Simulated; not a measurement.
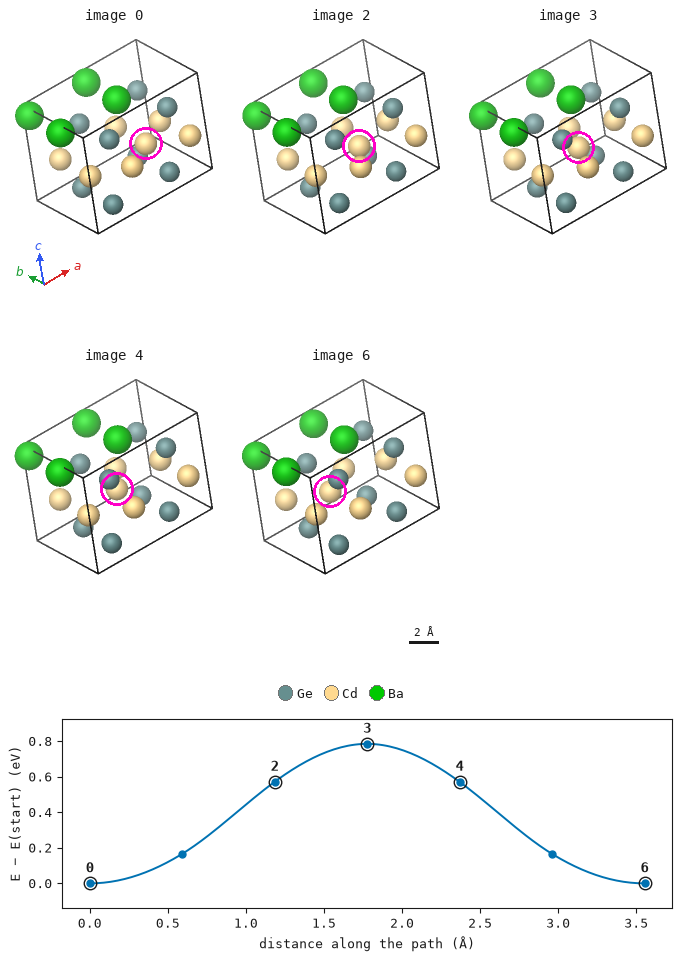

A search for the minimum-energy path of a defect cell of composition Ba$_{4}$Cd$_{7}$Ge$_{8}$ with a Cd vacancy (19 atoms in the cell) by the nudged elastic band. Images are numbered from 0 (start) to 6 (end). Style: spheres-only. Shown: the simulation cell (origin moved), slightly off an axis. The moving atom is ringed, with any periodic copies.

These are results of DFT, PAW plane waves, PBE, not measurements.

Input
```yaml
crystal:
  lattice:
    - [0.0, 9.504858, 4.1e-07]
    - [9.504858, 0.0, 4.1e-07]
    - [2.37621475, 2.37621475, -5.8110078]
  atoms:
    - { symbol: Ge, position: [0.192067, 0.19196822, 0.22963849] }
    - { symbol: Ge, position: [0.30615517, 0.3035629, 0.77762705] }
    - { symbol: Cd, position: [0.3735633, 0.12474228, 0.50453613] }
    - { symbol: Cd, position: [0.12431777, 0.37448486, 0.50081515] }
    - { symbol: Ba, position: [-0.00036657, -0.00137494, 0.00362375] }
    - { symbol: Ge, position: [0.19332037, 0.69526448, 0.22903366] }
    - { symbol: Ge, position: [0.30713328, 0.80410917, 0.7791768] }
    - { symbol: Cd, position: [0.37738199, 0.62639888, 0.49120387] }
    - { symbol: Cd, position: [0.12514213, 0.87428251, 0.50319047] }
    - { symbol: Ba, position: [0.0011185, 0.50070525, -0.00031144] }
    - { symbol: Ge, position: [0.69415773, 0.19260545, 0.22778615] }
    - { symbol: Ge, position: [0.80785142, 0.30479851, 0.776486] }
    - { symbol: Cd, position: [0.62724596, 0.37079409, 0.5012146] }
    - { symbol: Ba, position: [0.49986283, 0.00082025, 0.00065233] }
    - { symbol: Ge, position: [0.69559304, 0.69719687, 0.22057641] }
    - { symbol: Ge, position: [0.8070989, 0.80838925, 0.77467503] }
    - { symbol: Cd, position: [0.87535626, 0.62194401, 0.49855754] }
    - { symbol: Cd, position: [0.62247066, 0.88037271, 0.49034849] }
    - { symbol: Ba, position: [0.4996714, 0.49703463, 0.00156575] }
kpoints:
  mp_grid: { grid: [2, 2, 3] }
magnetization:
  spin_polarized: false
scf:
  occupations: { method: cold, width: 0.15 }
hamiltonian:
  pseudopotentials: { kind: paw }
  xc: pbe
basis:
  ecutwfc: 420
neb:
  images: 5
  relax_end_points: true
  climbing: true
  f_tol: 0.1
  max_iterations: 40
  order_check: false
  final_atoms:
    - { symbol: Ge, position: [0.192067, 0.19196822, 0.22963849] }
    - { symbol: Ge, position: [0.30615517, 0.3035629, 0.77762705] }
    - { symbol: Cd, position: [0.3735633, 0.12474228, 0.50453613] }
    - { symbol: Cd, position: [0.12431777, 0.37448486, 0.50081515] }
    - { symbol: Ba, position: [-0.00036657, -0.00137494, 0.00362375] }
    - { symbol: Ge, position: [0.19332037, 0.69526448, 0.22903366] }
    - { symbol: Ge, position: [0.30713328, 0.80410917, 0.7791768] }
    - { symbol: Cd, position: [0.37738199, 0.62639888, 0.49120387] }
    - { symbol: Cd, position: [-0.12099273, 1.12970976, 0.49668278] }
    - { symbol: Ba, position: [0.0011185, 0.50070525, -0.00031144] }
    - { symbol: Ge, position: [0.69415773, 0.19260545, 0.22778615] }
    - { symbol: Ge, position: [0.80785142, 0.30479851, 0.776486] }
    - { symbol: Cd, position: [0.62724596, 0.37079409, 0.5012146] }
    - { symbol: Ba, position: [0.49986283, 0.00082025, 0.00065233] }
    - { symbol: Ge, position: [0.69559304, 0.69719687, 0.22057641] }
    - { symbol: Ge, position: [0.8070989, 0.80838925, 0.77467503] }
    - { symbol: Cd, position: [0.87535626, 0.62194401, 0.49855754] }
    - { symbol: Cd, position: [0.62247066, 0.88037271, 0.49034849] }
    - { symbol: Ba, position: [0.4996714, 0.49703463, 0.00156575] }
```

Launched with:
```bash
dft run input.yaml --threads 4 --pin off --max-ram 8192MiB --backend cpu --events-out ev --progress --plain --runs-dir out
```

Read off the barrier and say what moves.

The two ends have the same energy, and the highest point, image 3, lies 0.78 eV above the start. It is a vacancy jump: a nearby atom moves into the empty site and leaves its own site empty. A Cd atom travels furthest, 3.27 Å from end to end, along [−1 1 0], on a straight line. At the highest image its nearest neighbour (Ge) is 2.59 Å away, against 2.85 Å at the start, and the surrounding atoms stand up to 0.33 Å off the mean of their end positions. The band converged in 4 iterations. The largest component of the band force went from 2.4 to 0.031 eV/Å. The climbing image converged on the top of the path. Its curvatures weren't checked. The force threshold of 0.1 eV/Å is loose, so the barrier is approximate.

Limits of the set-up: the periodic images lie only 6.7 Å apart, so the values are limited by the cell's size.

The run behind this (19 atoms in its input) needed 5.5 min of wall time on 4 threads of Intel Xeon 6975P-C (Granite Rapids), with a peak memory of 4.6 GiB. The host was shared, so the time is rough. The program was a development build.
